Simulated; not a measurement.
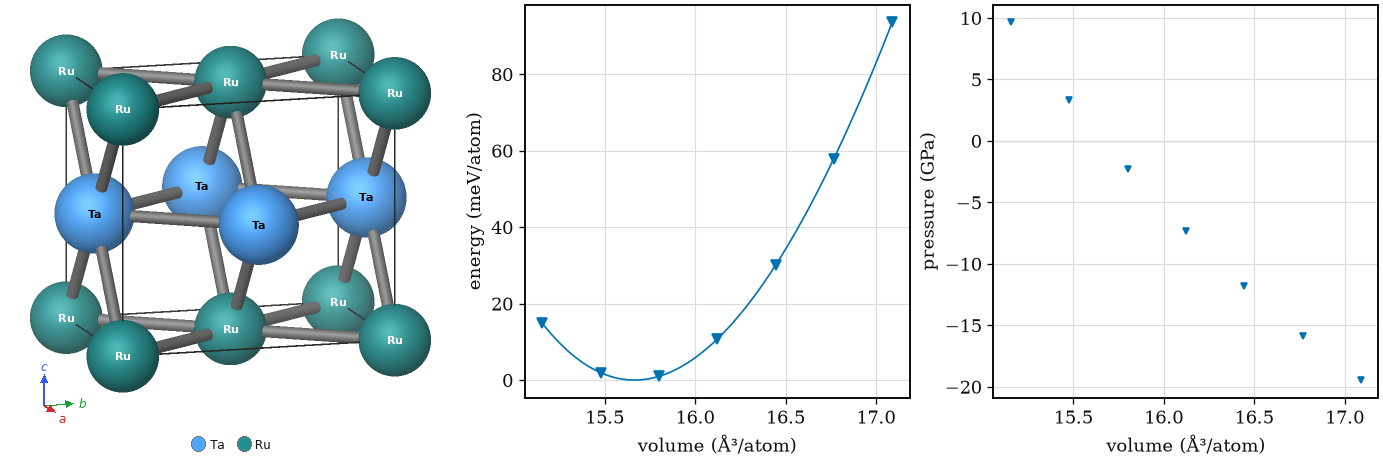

Computed with an electronic-structure code: plane-wave DFT, no spin polarisation; energies at scaled volumes of the given cell, shape and fractions fixed, counted from the fit's minimum, third-order Birch-Murnaghan fit. Level: HSE06.

- k mesh: 6×6×4
- occupations: Fermi–Dirac
- smearing width: 0.05 eV
- potentials: built-in PAW
- wave cutoff: 420 eV
- density cutoff: 1680 eV

Cell as given: a = 2.867 Å, b = 2.867 Å, c = 4.162 Å, α = 90.00°, β = 90.00°, γ = 109.53°; 2 atoms.

Caption: Energy and pressure against volume for TaRu, space group Cmmm (No. 65). The conventional cell is drawn beside the plot.

A third-order Birch–Murnaghan fit gives V0 = 15.66 Å³/atom, B0 = 270 GPa and B′ = 4.4. The energy is 14.88 meV/atom at volume 15.15 Å³/atom and 93.51 meV/atom at 17.09 Å³/atom; the lowest computed point is at volume 15.80 Å³/atom (0.96 meV/atom). The pressure falls from 9.63 GPa at volume 15.15 Å³/atom to −19.46 GPa at 17.09 Å³/atom, and changes sign near 15.67 Å³/atom.

Note: coarse k mesh; the atomic fractions, and in a volume scan the shape, are frozen while scaling, which makes layered, chain and framework solids too stiff.

Timing: a run of the HSE06 equation of state behind this (2 atoms in its input) took 3 min (wall time) on 2 threads of AMD EPYC 7R13 (Zen 3). The host was shared with other jobs. The program was a development build.
